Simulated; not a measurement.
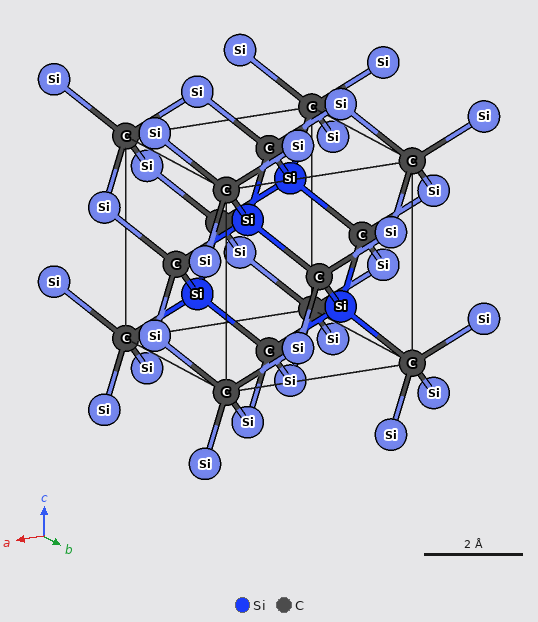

*The input geometry (ball-and-stick view of the cell 4 times as large as that of the calculation, set on its symmetry axes, seen at an oblique angle; neighbours outside the cell are drawn fainter).*

Near neighbours in the crystal (not all of them lie inside the picture): Si has 4 C at 1.89 Å; C has 4 Si at 1.89 Å.

Run report: SiC, geometry relaxation (part 1 of 2)

The run: geometry relaxation of SiC (2 atoms in the cell). Method and program: DFT PBE, scalar-relativistic, plane waves, PAW, no spin polarisation.

The structure derives from a Materials Project entry.

## The program's output
```
Engine: dft, aarch64-unknown-linux-gnu
Pseudopotentials: kind: paw
Pseudopotential: Si, paw, valence charge 4, recommended cutoff 420 eV (normal), Si.paw
Pseudopotential: C, paw, valence charge 4, recommended cutoff 420 eV (normal), C.paw
Functional definition: PBE
  parameter kappa = 0.804
  parameter beta = 0.06672455060314922
  exchange = pbe_x(kappa = kappa, mu = beta*pi^2/3)
  correlation = pbe_c(beta = beta)
Crystal: 2 atoms, lattice volume = 20.635 Å³
Basis set: ecut = 420 eV, 411 PW (Γ), exchange–correlation on 48×48×48 points (8 copies of the dense FFT grid, shifted against one another)
Bands: 8, of which v1, the nominal top of the filled ones, is band 4 counted from 1 (3 counted from 0)
Symmetry: 24 space group operations
Space group: F-43m (ITA 216), of the structure as read, at distance tolerance 2.7e-5 Å
k-points: 47 of 1000 (time reversal used)
Non-local potential: Si, projectors of the file, l = 0: 2, l = 1: 2, l = 2: 2
Non-local potential: C, projectors of the file, l = 0: 2, l = 1: 2, l = 2: 1
PAW form: soft (Blöchl's): semilocal exchange-correlation on the pseudo side does not see the compensation charge
PAW one-centre angular grid: Si, 110 points (default); XC on 64 Gauss nodes
PAW one-centre angular grid: C, 110 points (default); XC on 64 Gauss nodes
Initial density: superposition of atomic densities (neutral atoms: chi_scale 0, normalization atom), corrected by the library's trained network
Initial wavefunctions: pseudopotential atomic-orbital guess
Functional: x = pbe(κ = 0.804, μ = 0.2195149727645171), c = pbe(β = 0.06672455060314922)
SCF iter   1: F=—  HF=-887.155704 eV  |F-HF|=—  |Δ(HF+E_count)|=         —  Δρ=2.24e-3  dr2=1.05e-3  ethr=1.77e-3  ⟨swp⟩=6.1  Hψ=3154  notcnv=0
preconditioner: auto → none  [insulator: Δε(μ)=1.334 eV  Ē_g=14.065 eV  σ=0.020 eV  W_gap=1.00  n_scr=0 (ndim 8)  ℏωp=23.1 eV  f_vac=0.000  D(μ)=0.00/eV (n_scr^D=0)  ε∞_Penn≈3.7]
SCF iter   2: F=—  HF=-887.155695 eV  |F-HF|=—  |Δ(HF+E_count)|=   9.18e-6  Δρ=8.34e-4  dr2=8.92e-5  ethr=1.32e-5  ⟨swp⟩=2.4  Hψ=1068  notcnv=0
SCF iter   3: F=—  HF=-887.155707 eV  |F-HF|=—  |Δ(HF+E_count)|=   1.20e-5  Δρ=3.58e-4  dr2=6.41e-6  ethr=1.11e-6  ⟨swp⟩=2.6  Hψ=558  notcnv=0
SCF iter   4: F=—  HF=-887.155733 eV  |F-HF|=—  |Δ(HF+E_count)|=   2.62e-5  Δρ=4.16e-5  dr2=3.06e-7  ethr=8.01e-8  ⟨swp⟩=2.1  Hψ=550  notcnv=0
iter 5 did not close the SCF: its close was put off for the readings that it lacked (scf_convergence_deferred on its scf_iter line)
SCF iter   5: F=-887.155733 eV  HF=-887.155733 eV  |F-HF|=1.82e-9  |Δ(HF+E_count)|=   1.53e-7  Δρ=2.93e-6  dr2=7.34e-10  ethr=3.82e-9  ⟨swp⟩=2.2  Hψ=550  notcnv=0
SCF iter   6: F=-887.155733 eV  HF=-887.155733 eV  |F-HF|=3.23e-11  |Δ(HF+E_count)|=   1.93e-9  Δρ=3.23e-7  dr2=9.24e-12  ethr=9.17e-12  ⟨swp⟩=4.5  Hψ=1689  notcnv=0
SCF 1 converged in 6 iterations: F = -887.155733 eV  dr2 = 9.24e-12
  greatest PAW one-centre occupation: 0.645 electrons in one spin orbital (limit 2), on the C atom at site 1 (counted from 0), in its partial waves of l = 0
relax step   1: F+E_penalty+E_count = -887.15573332 eV  Δ(F+E_penalty+E_count) = +0.000e0 eV  max|allowed force component| = 4.071e-16 eV/Å  Δτ_max = 0.0000 Å  P = +3.896 GPa  Ω = 20.635 Å³  (6 SCF iters, accepted)
Crystal: 2 atoms, lattice volume = 20.826 Å³
Initial density: handed on by an earlier stage of this run
Initial wavefunctions: those handed on with the density
iter 1 solved again at ethr=1.75e-5 eV; its pass at ethr=3.10e-3 eV (dr2=1.40e-3 eV) is discarded
SCF iter   1: F=—  HF=-887.159203 eV  |F-HF|=—  |Δ(HF+E_count)|=         —  Δρ=2.31e-3  dr2=1.38e-3  ethr=1.75e-5  ⟨swp⟩=1.0  Hψ=3121  notcnv=0
preconditioner: auto → none  [insulator: Δε(μ)=1.337 eV  Ē_g=13.978 eV  σ=0.020 eV  W_gap=1.00  n_scr=0 (ndim 8)  ℏωp=23.0 eV  f_vac=0.000  D(μ)=0.00/eV (n_scr^D=0)  ε∞_Penn≈3.7]
SCF iter   2: F=—  HF=-887.158798 eV  |F-HF|=—  |Δ(HF+E_count)|=   4.05e-4  Δρ=5.88e-4  dr2=6.08e-5  ethr=1.72e-5  ⟨swp⟩=2.4  Hψ=724  notcnv=0
SCF iter   3: F=—  HF=-887.158781 eV  |F-HF|=—  |Δ(HF+E_count)|=   1.70e-5  Δρ=1.75e-4  dr2=5.72e-6  ethr=7.60e-7  ⟨swp⟩=2.5  Hψ=538  notcnv=0
SCF iter   4: F=-887.158781 eV  HF=-887.158781 eV  |F-HF|=4.67e-8  |Δ(HF+E_count)|=   3.36e-7  Δρ=2.21e-5  dr2=6.66e-8  ethr=2.50e-9  ⟨swp⟩=6.0  Hψ=2045  notcnv=0
SCF 2 converged in 4 iterations: F = -887.158781 eV  dr2 = 6.66e-8
  greatest PAW one-centre occupation: 0.644 electrons in one spin orbital (limit 2), on the C atom at site 1 (counted from 0), in its partial waves of l = 0
relax step   2: F+E_penalty+E_count = -887.15878111 eV  Δ(F+E_penalty+E_count) = -3.048e-3 eV  max|allowed force component| = 9.021e-17 eV/Å  Δτ_max = 0.0000 Å  P = +1.805 GPa  Ω = 20.826 Å³  energy of the carried Pulay correction = -3.399e-4 eV  (4 SCF iters, dr2 threshold 2.00e-7 eV, accepted)
Crystal: 2 atoms, lattice volume = 20.994 Å³
iter 1 solved again at ethr=1.33e-5 eV; its pass at ethr=3.10e-3 eV (dr2=1.06e-3 eV) is discarded
SCF iter   1: F=—  HF=-887.159763 eV  |F-HF|=—  |Δ(HF+E_count)|=         —  Δρ=2.00e-3  dr2=1.04e-3  ethr=1.33e-5  ⟨swp⟩=1.0  Hψ=3117  notcnv=0
preconditioner: auto → none  [insulator: Δε(μ)=1.348 eV  Ē_g=13.906 eV  σ=0.020 eV  W_gap=1.00  n_scr=0 (ndim 8)  ℏωp=22.9 eV  f_vac=0.000  D(μ)=0.00/eV (n_scr^D=0)  ε∞_Penn≈3.7]
SCF iter   2: F=—  HF=-887.159461 eV  |F-HF|=—  |Δ(HF+E_count)|=   3.03e-4  Δρ=5.22e-4  dr2=4.84e-5  ethr=1.31e-5  ⟨swp⟩=2.4  Hψ=722  notcnv=0
SCF iter   3: F=—  HF=-887.159447 eV  |F-HF|=—  |Δ(HF+E_count)|=   1.40e-5  Δρ=1.57e-4  dr2=4.64e-6  ethr=6.05e-7  ⟨swp⟩=2.5  Hψ=540  notcnv=0
SCF iter   4: F=-887.159447 eV  HF=-887.159447 eV  |F-HF|=4.25e-8  |Δ(HF+E_count)|=   9.92e-8  Δρ=2.03e-5  dr2=5.63e-8  ethr=2.50e-9  ⟨swp⟩=6.0  Hψ=2025  notcnv=0
SCF 3 converged in 4 iterations: F = -887.159447 eV  dr2 = 5.63e-8
  greatest PAW one-centre occupation: 0.643 electrons in one spin orbital (limit 2), on the C atom at site 1 (counted from 0), in its partial waves of l = 0
relax step   3: F+E_penalty+E_count = -887.15944680 eV  Δ(F+E_penalty+E_count) = -6.657e-4 eV  max|allowed force component| = 1.110e-16 eV/Å  Δτ_max = 0.0000 Å  P = +0.043 GPa  Ω = 20.994 Å³  energy of the carried Pulay correction = -6.361e-4 eV  (4 SCF iters, dr2 threshold 2.00e-7 eV, accepted)
Initial wavefunctions: pseudopotential atomic-orbital guess (no wavefunctions were taken with the density)
iter 1 solved again at ethr=1.05e-7 eV; its pass at ethr=3.10e-3 eV (dr2=8.43e-6 eV) is discarded
SCF iter   1: F=—  HF=-887.160101 eV  |F-HF|=—  |Δ(HF+E_count)|=         —  Δρ=7.57e-5  dr2=2.31e-7  ethr=1.05e-7  ⟨swp⟩=3.0  Hψ=4198  notcnv=0
preconditioner: auto → none  [insulator: Δε(μ)=1.373 eV  Ē_g=13.914 eV  σ=0.020 eV  W_gap=1.00  n_scr=0 (ndim 8)  ℏωp=22.9 eV  f_vac=0.000  D(μ)=0.00/eV (n_scr^D=0)  ε∞_Penn≈3.7]
SCF iter   2: F=—  HF=-887.160103 eV  |F-HF|=—  |Δ(HF+E_count)|=   1.40e-6  Δρ=3.67e-5  dr2=5.50e-8  ethr=2.89e-9  ⟨swp⟩=2.1  Hψ=566  notcnv=0
SCF iter   3: F=—  HF=-887.160103 eV  |F-HF|=—  |Δ(HF+E_count)|=   1.56e-7  Δρ=8.73e-6  dr2=9.85e-9  ethr=6.88e-10  ⟨swp⟩=2.5  Hψ=557  notcnv=0
SCF iter   4: F=—  HF=-887.160103 eV  |F-HF|=—  |Δ(HF+E_count)|=   1.73e-9  Δρ=9.22e-7  dr2=5.40e-11  ethr=1.23e-10  ⟨swp⟩=2.6  Hψ=551  notcnv=0
SCF iter   5: F=-887.160103 eV  HF=-887.160103 eV  |F-HF|=1.36e-12  |Δ(HF+E_count)|=  1.22e-10  Δρ=1.29e-7  dr2=2.56e-12  ethr=1.00e-12  ⟨swp⟩=5.1  Hψ=1325  notcnv=0
SCF 4 converged in 5 iterations: F = -887.160103 eV  dr2 = 2.56e-12
relax step   4: F+E_penalty+E_count = -887.16010294 eV  Δ(F+E_penalty+E_count) = -6.561e-4 eV  max|allowed force component| = 9.252e-17 eV/Å  Δτ_max = 0.0000 Å  P = +0.097 GPa  Ω = 20.994 Å³  stress off target by 9.72e-2 GPa  SCF on the basis re-selected at this cell (its energy is not comparable with the rows above)  (5 SCF iters)
basis re-selected at this cell: Δ(F+E_penalty+E_count) = -6.561e-4 eV, ΔP = +0.055 GPa vs the last step (what re-selecting the basis moved, of the pressure what is left beyond the Pulay correction that the steps carried, after the strain that the cell walked since its last selection, with what the two solves' SCF thresholds leave and, on support functions, any second-order correction that the steps lacked; it is no measure of the basis error at this ecutwfc). This SCF's stress stands 9.72e-2 GPa from its target on what of the cell is left free (relax.cell.stress_tol is 5.00e-2 GPa) and its largest allowed force component is 9.25e-17 eV/Å (relax.f_tol is 5.00e-3 eV/Å): not within both, so this SCF does not close the relaxation
Crystal: 2 atoms, lattice volume = 21.003 Å³
iter 1 solved again at ethr=4.01e-8 eV; its pass at ethr=3.10e-3 eV (dr2=3.21e-6 eV) is discarded
SCF iter   1: F=—  HF=-887.160088 eV  |F-HF|=—  |Δ(HF+E_count)|=         —  Δρ=1.10e-4  dr2=3.15e-6  ethr=4.01e-8  ⟨swp⟩=1.0  Hψ=3118  notcnv=0
preconditioner: auto → none  [insulator: Δε(μ)=1.371 eV  Ē_g=13.909 eV  σ=0.020 eV  W_gap=1.00  n_scr=0 (ndim 8)  ℏωp=22.9 eV  f_vac=0.000  D(μ)=0.00/eV (n_scr^D=0)  ε∞_Penn≈3.7]
SCF iter   2: F=—  HF=-887.160089 eV  |F-HF|=—  |Δ(HF+E_count)|=   7.74e-7  Δρ=2.90e-5  dr2=1.52e-7  ethr=3.94e-8  ⟨swp⟩=2.4  Hψ=544  notcnv=0
SCF iter   3: F=-887.160089 eV  HF=-887.160089 eV  |F-HF|=2.01e-9  |Δ(HF+E_count)|=   4.47e-8  Δρ=8.52e-6  dr2=1.38e-8  ethr=2.95e-10  ⟨swp⟩=7.4  Hψ=1742  notcnv=0
SCF 5 converged in 3 iterations: F = -887.160089 eV  dr2 = 1.38e-8
relax step   5: F+E_penalty+E_count = -887.16008915 eV  Δ(F+E_penalty+E_count) = +1.379e-5 eV  max|allowed force component| = 5.782e-17 eV/Å  Δτ_max = 0.0000 Å  P = +0.002 GPa  Ω = 21.003 Å³  energy of the carried Pulay correction = -1.668e-5 eV  (3 SCF iters, dr2 threshold 2.36e-8 eV, accepted)
iter 1 solved again at ethr=1.10e-7 eV; its pass at ethr=3.10e-3 eV (dr2=8.80e-6 eV) is discarded
SCF iter   1: F=—  HF=-887.160150 eV  |F-HF|=—  |Δ(HF+E_count)|=         —  Δρ=1.10e-5  dr2=1.45e-8  ethr=1.10e-7  ⟨swp⟩=3.0  Hψ=4194  notcnv=0
preconditioner: auto → none  [insulator: Δε(μ)=1.373 eV  Ē_g=13.910 eV  σ=0.020 eV  W_gap=1.00  n_scr=0 (ndim 8)  ℏωp=22.9 eV  f_vac=0.000  D(μ)=0.00/eV (n_scr^D=0)  ε∞_Penn≈3.7]
SCF iter   2: F=—  HF=-887.160152 eV  |F-HF|=—  |Δ(HF+E_count)|=   2.31e-6  Δρ=5.57e-6  dr2=3.49e-9  ethr=1.81e-10  ⟨swp⟩=2.5  Hψ=566  notcnv=0
SCF iter   3: F=—  HF=-887.160152 eV  |F-HF|=—  |Δ(HF+E_count)|=   1.22e-9  Δρ=9.83e-7  dr2=1.95e-10  ethr=4.36e-11  ⟨swp⟩=2.5  Hψ=580  notcnv=0
SCF iter   4: F=—  HF=-887.160152 eV  |F-HF|=—  |Δ(HF+E_count)|=  5.23e-11  Δρ=4.20e-7  dr2=2.62e-11  ethr=2.43e-12  ⟨swp⟩=2.0  Hψ=520  notcnv=0
SCF iter   5: F=-887.160152 eV  HF=-887.160152 eV  |F-HF|=3.41e-13  |Δ(HF+E_count)|=  2.27e-12  Δρ=1.09e-7  dr2=1.66e-12  ethr=1.00e-12  ⟨swp⟩=5.0  Hψ=1316  notcnv=0
SCF 6 converged in 5 iterations: F = -887.160152 eV  dr2 = 1.66e-12
relax step   6: F+E_penalty+E_count = -887.16015223 eV  Δ(F+E_penalty+E_count) = -6.308e-5 eV  max|allowed force component| = 3.701e-17 eV/Å  Δτ_max = 0.0000 Å  P = +0.004 GPa  Ω = 21.003 Å³  stress off target by 3.58e-3 GPa  SCF on the basis re-selected at this cell (its energy is not comparable with the rows above)  (5 SCF iters)
```

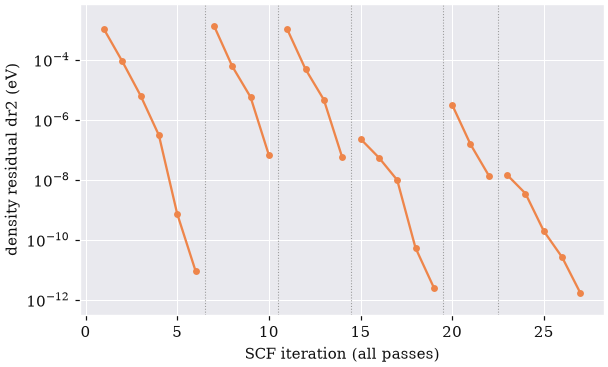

*Convergence of the self-consistent field: density residual dr2 against the SCF iteration. The dotted lines part the SCF passes of the relaxation: geometry steps, rejected trials and re-solves on a re-selected basis.*

The 6 passes take 3 to 6 iterations each, 27 in all.

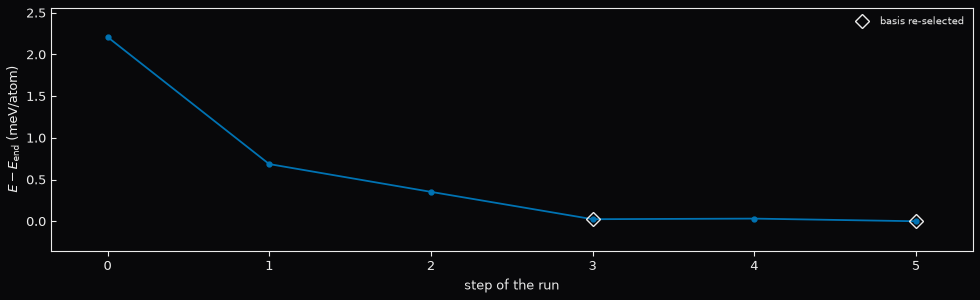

*Progress of the relaxation, step by step (the first geometry is step 0 here and step 1 in the log).*

Timing: the PBE cell relaxation behind this (2 atoms in its input) took 1.7 s of wall time on 8 threads of Arm Neoverse V1, with a peak memory of 0.31 GiB. Command: `dft run input.yaml --threads 8 --pin off --max-ram 16384MiB --backend cpu --events-out ev --progress --plain --runs-dir out`. The host was shared, so the time is rough. The program was a development build.
